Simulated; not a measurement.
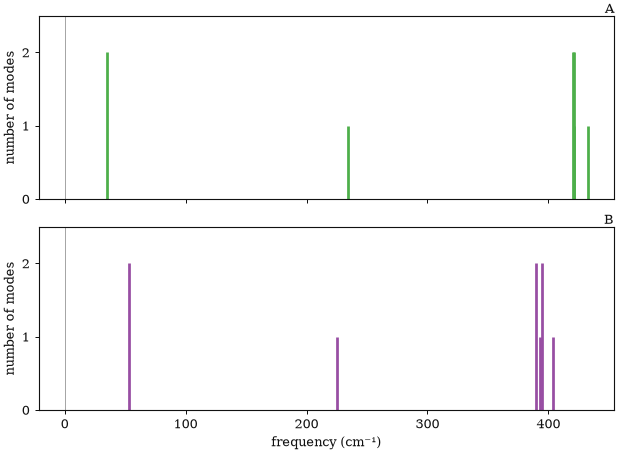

The figure compares two calculations of the zone-centre optical phonon frequencies (the three acoustic modes are left out). The first is for AlAs, space group P6_3mc (No. 186).

Cell as given: a = 3.854 Å, b = 3.854 Å, c = 6.347 Å, α = 90.00°, β = 90.00°, γ = 120.00°; 4 atoms.

Calculation: harmonic phonon frequencies at the zone centre with atoms at rest in the given cell, without the long-range term of polar modes, the three translations left out, imaginary frequencies are negative; plane waves with PAW datasets, Γ-centred k mesh. Level: LDA, no spin polarisation.

```tsv
setting	value
wave cutoff	420 eV
k mesh	12×12×4
occupations	fixed
pressure	8 GPa
phonon method	linear response
```

In the second, the cell is compressed by 5.7 % in volume, to 19.26 Å³/atom, with shape and atoms relaxed (pressure 15 GPa against 8). The second calculation uses k mesh 12×12×6.

Q: Which of A and B is the second calculation, and what did the change do?

A: A. The highest mode rises from 403.6 to 432.6 cm⁻¹ (+7.2 %) and the lowest optical mode falls from 53.5 to 35.3 cm⁻¹ (−34 %). The shift of the highest mode amounts to a Grüneisen parameter of 1.19.

For both, limits of the calculation: response not fully shown to be converged on the k mesh.

Cost: of two timed runs behind this (LDA phonon), the shorter needed 6.2 min of wall time and the longer 8.3 min, on one thread of Arm Neoverse V1. Launch command: `dft run input.yaml --threads 1 --pin off --max-ram 3072MiB --backend cpu --events-out ev --progress --plain --runs-dir out`. The hosts were shared with other jobs. The program was a development build.
